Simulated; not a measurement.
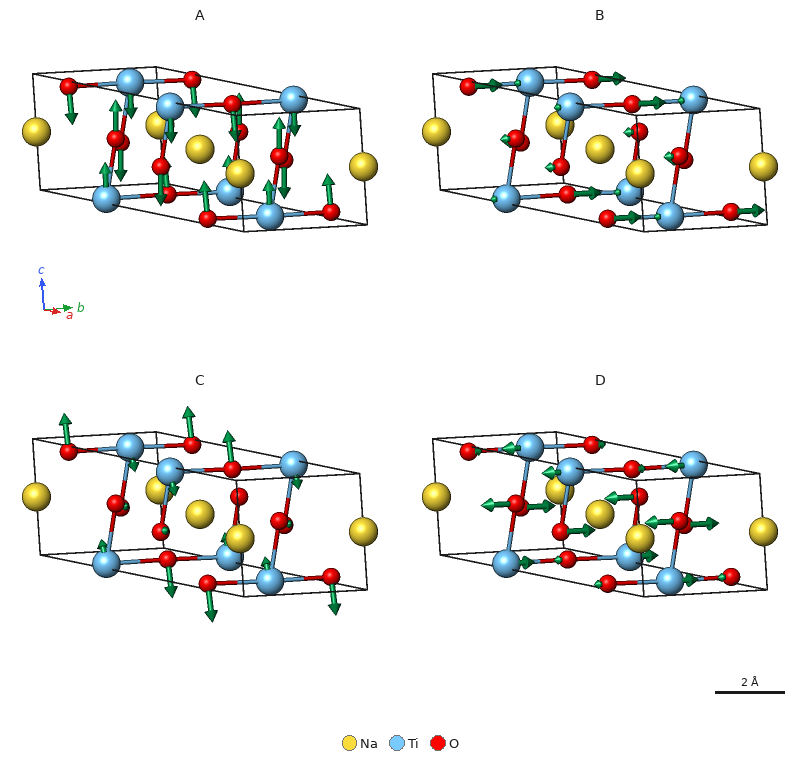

Four optical modes of solid NaTi2O4 at the zone centre, in no order. Displacements are drawn as green arrows; their common scale and sign are arbitrary. The picture is a ball-and-stick view of the conventional cell (2 times the calculation's cell), seen from a free direction. Lengths and directions refer to the drawn axes. Only the shorter bonds are drawn.

Theory: DFT PBE, scalar-relativistic, plane waves, PAW. Set-up: plane-wave cutoff 420 eV; k-point mesh 10 × 10 × 12; occupations fermi dirac; smearing width 0.15 eV; no spin polarisation.

The frequencies depend somewhat on the k-mesh and the smearing.

> Order them from the lowest to the highest frequency (imaginary ones first).

A (90 cm⁻¹), C (236 cm⁻¹), D (298 cm⁻¹), B (470 cm⁻¹). A, A_g: The Na atoms stay at rest; atoms of one kind move against one another, with no net shift of any sublattice; it mainly bends the Na–O, Ti–Ti, O–Ti bonds; the kinetic energy is shared as O 51 %, Ti 49 %. C, A_g: The Na atoms stay at rest; atoms of one kind move against one another, with no net shift of any sublattice; it mainly bends the Na–O, Ti–Ti, O–Ti bonds; the kinetic energy is shared as O 62 %, Ti 38 %. D, B_g: The Na atoms stay at rest; all motion is along b; atoms of one kind move against one another, with no net shift of any sublattice; the kinetic energy is shared as Ti 55 %, O 45 %. B, A_u: The Na atoms hardly move; all motion is along b; the kinetic energy is shared as O 88 %, Ti 12 %. The crystal is metallic in this run.

Limits of the set-up: an odd number of electrons was run without spin polarisation, which fails if the electron would localise.

Time and hardware: the PBE phonon run behind this needed 8 min on 4 threads of Intel Xeon at 2.7 GHz, with a peak memory of 3.5 GiB. The command was `dft run input.yaml --threads 4 --pin off --max-ram 8192MiB --backend cpu --events-out ev --progress --plain --runs-dir out`. The host was shared with other jobs. The program was a development build.
